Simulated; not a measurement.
Cu$_{3}$Pt: several calculations on one system

### Relaxation

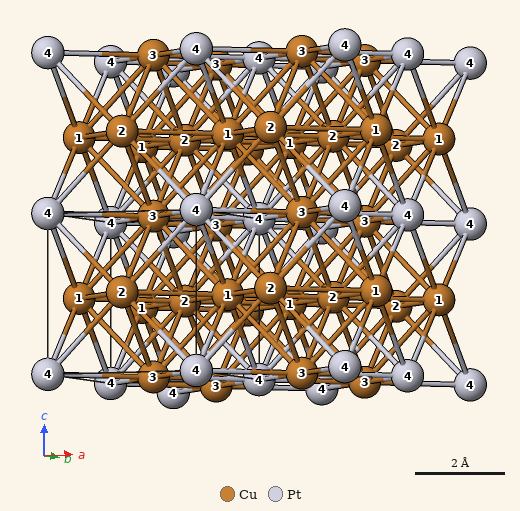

This is the input geometry for a relaxation of a crystal of Cu3Pt (set up in Pm-3m). The picture is a ball-and-stick view of the cell of the calculation, repeated 2 × 2 × 2 with one cell outlined, seen from a free direction.

Case: relaxed at 3 GPa.

Level of theory: DFT r2SCAN, scalar-relativistic, plane waves, PAW.

Input file:
```yaml
crystal:
  lattice:
    - [3.649077062, 0.0, 0.0]
    - [0.0, 3.649077062, 0.0]
    - [0.0, 0.0, 3.649077062]
  atoms:
    - { symbol: Cu, position: [0.0, 0.5, 0.5] }
    - { symbol: Cu, position: [0.5, 0.0, 0.5] }
    - { symbol: Cu, position: [0.5, 0.5, 0.0] }
    - { symbol: Pt, position: [0.0, 0.0, 0.0] }
basis:
  ecutwfc: 500
kpoints:
  mp_grid: { grid: [12, 12, 12] }
hamiltonian:
  xc: r2scan
scf:
  occupations: { method: gaussian, width: 0.1 }
output:
  forces: true
  stress: true
  eigenvalues: true
relax:
  adjacent_minimum: "off"
  f_tol: 0.008
  max_steps: 50
  cell: { stress_tol: 0.08, p_target: 3.0 }
```

Command:
```bash
dft run input.yaml --threads 1 --pin off --max-ram 2560MiB --backend cpu --events-out ev --progress --plain --runs-dir out
```

> What does the optimiser find from here?

Over 2 accepted moves (3 points after the start) the energy falls by 17.5 meV per cell of the calculation. With the target pressure of 3 GPa, the enthalpy E + pV changes by −5.5 meV per cell of the calculation. All forces vanish by symmetry, so only the cell relaxes. The pressure goes from 5.80 to 3.02 GPa. At 1 point the geometry stayed and the basis and grid were re-selected for the new cell (energy shift of 0.4 meV per cell of the calculation at most each time). The atoms keep their places relative to the cell (all moves are under 0.005 Å). The volume changes by +1.3 %, with a = b = c 3.649 → 3.665 Å (+0.4 %). Among the contacts that change: Cu1–Cu2 2.580 → 2.592 Å, Cu1–Pt4 2.580 → 2.592 Å. The space group stays Pm-3m (No. 221).

History of the run:

| step | E − E(0), meV/atom | pressure, GPa | volume, Å³/atom | note |
| --- | --- | --- | --- | --- |
| 0 | 0.00 | 5.80 | 12.148 |  |
| 1 | -3.83 | 3.41 | 12.284 |  |
| 2 | -4.28 | 3.01 | 12.307 |  |
| 3 | -4.38 | 3.02 | 12.307 | same geometry, new basis |

### Relaxation

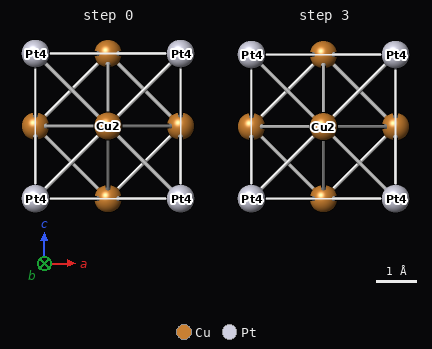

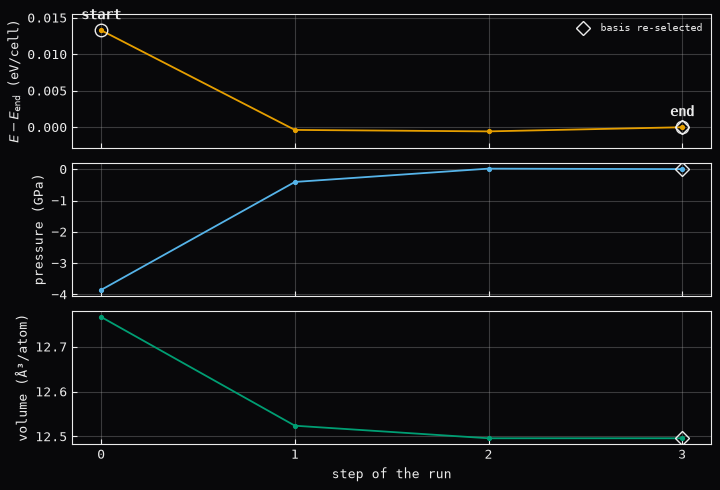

First and last geometry of a relaxation of a crystal of Cu3Pt (set up in Pm-3m), with the history of the run. Style: ball-and-stick. Shown: the cell of the calculation, along the b axis.

Method: DFT r2SCAN, scalar-relativistic, plane waves, PAW.

Input
```yaml
crystal:
  lattice:
    - [3.71, 0.0, 0.0]
    - [0.0, 3.71, 0.0]
    - [0.0, 0.0, 3.71]
  atoms:
    - { symbol: Cu, position: [0.0, 0.5, 0.5] }
    - { symbol: Cu, position: [0.5, 0.0, 0.5] }
    - { symbol: Cu, position: [0.5, 0.5, 0.0] }
    - { symbol: Pt, position: [0.0, 0.0, 0.0] }
basis:
  ecutwfc: 500
kpoints:
  mp_grid: { grid: [12, 12, 12] }
hamiltonian:
  xc: r2scan
scf:
  occupations: { method: gaussian, width: 0.1 }
output:
  forces: true
  stress: true
  eigenvalues: true
  write_density: true
  write_potential: true
  elf: true
  volumetric_format: npy
relax:
  adjacent_minimum: "off"
  f_tol: 0.005
  max_steps: 80
  cell: { stress_tol: 0.05 }
```

Command:
```bash
dft run input.yaml --threads 1 --pin off --max-ram 2560MiB --backend cpu --events-out ev --progress --plain --runs-dir out
```

Read the history and describe the run.

Answer. It converged. No atom moves by more than 0.005 Å relative to the cell. Cell: a = b = c 3.710 → 3.684 Å (−0.7 %). Volume −2.1 %. Near-neighbour distances that change, for instance: Cu1–Pt4 2.623 → 2.605 Å, Cu1–Cu2 2.623 → 2.605 Å. The space group stays Pm-3m (No. 221). After 2 accepted moves (3 points after the start) the energy has fallen by 13.3 meV per cell of the calculation. All forces vanish by symmetry, so only the cell relaxes. Pressure: −3.85 GPa at the start and 0.00 GPa at the end. The SCF was repeated once at an unchanged geometry on a basis and grid sized afresh for the cell, which shifted the energy by 0.6 meV per cell of the calculation at most.

### A change

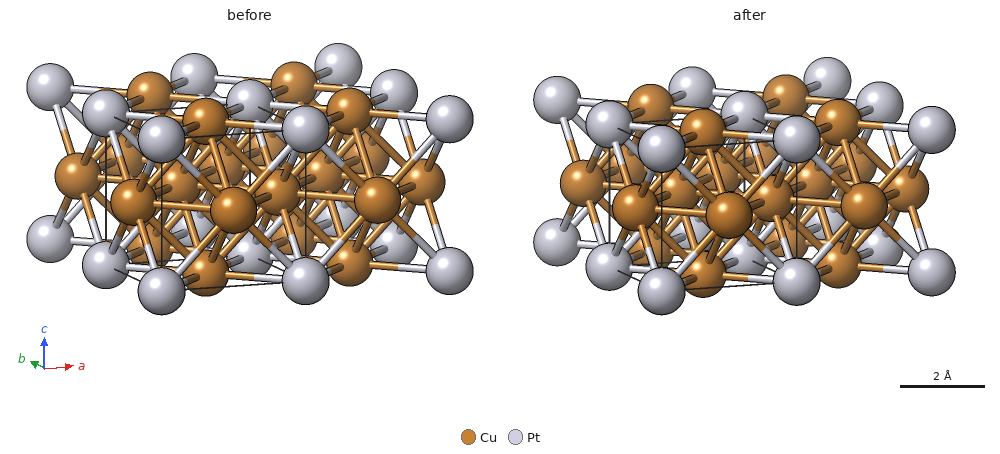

Left: crystalline Cu3Pt (set up in Pm-3m). Right: the same structure after one change, at the same scale. A ball-and-stick model of the cell of the calculation, repeated 2 × 2 × 1 with one cell outlined, seen slightly off an axis.

Theory: DFT r2SCAN, scalar-relativistic, plane waves, PAW. Settings: plane-wave cutoff 500 eV; k-point mesh 12 × 12 × 12; occupations gaussian; smearing width 0.1 eV; no spin polarisation.

The crystal is put under a hydrostatic pressure of 60 GPa. Cell and atoms are relaxed at that pressure.

And its effect?

Answer. Cell: a = b = c 3.684 → 3.455 Å (−6.2 %). Volume −17.5 %. No atom moves by more than 0.005 Å relative to the cell. Near-neighbour distances before and after: Cu–Pt 2.605 → 2.443 Å, Cu–Cu 2.605 → 2.443 Å. The space group stays Pm-3m (No. 221). It costs 338 meV per atom. The pressure goes from 0.0 to 60.0 GPa.

Cost: 3 of the runs behind this (inputs of 4 atoms) took 95 s to 2 min of wall time each, on one thread of Arm Neoverse V1. Of these: r2SCAN cell relaxation, 2 min. The hosts were shared with other jobs. The program was a development build.
